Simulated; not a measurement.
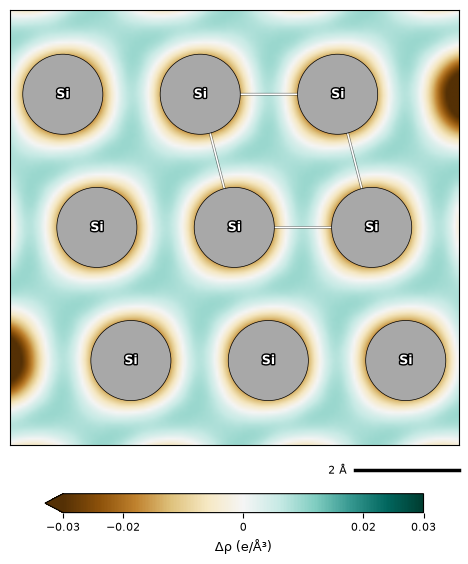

Si. Difference of the valence pseudo-densities of two functionals at the same geometry, on the (100) plane of the calculation cell: HF less B3LYP.

Both computed with an electronic-structure code (plane waves, PAW), on the same k-point mesh. Grey discs cover the atomic cores.

What does the difference map show?

Against B3LYP, HF gives less density around Si (−0.006 e/Å³ on average at 0.9 Å from the nucleus), more density in the space between the atoms (+0.009 e/Å³ on average) and a change of +0.007 e/Å³ at the midpoint of Si–Si.

Cost: of two timed runs behind this, the shorter needed 9.2 s of wall time and the longer 27 s, on one NVIDIA H100 GPU, with 2 threads of AMD EPYC 7R13 (Zen 3). The hosts were shared, and the program was a development build.
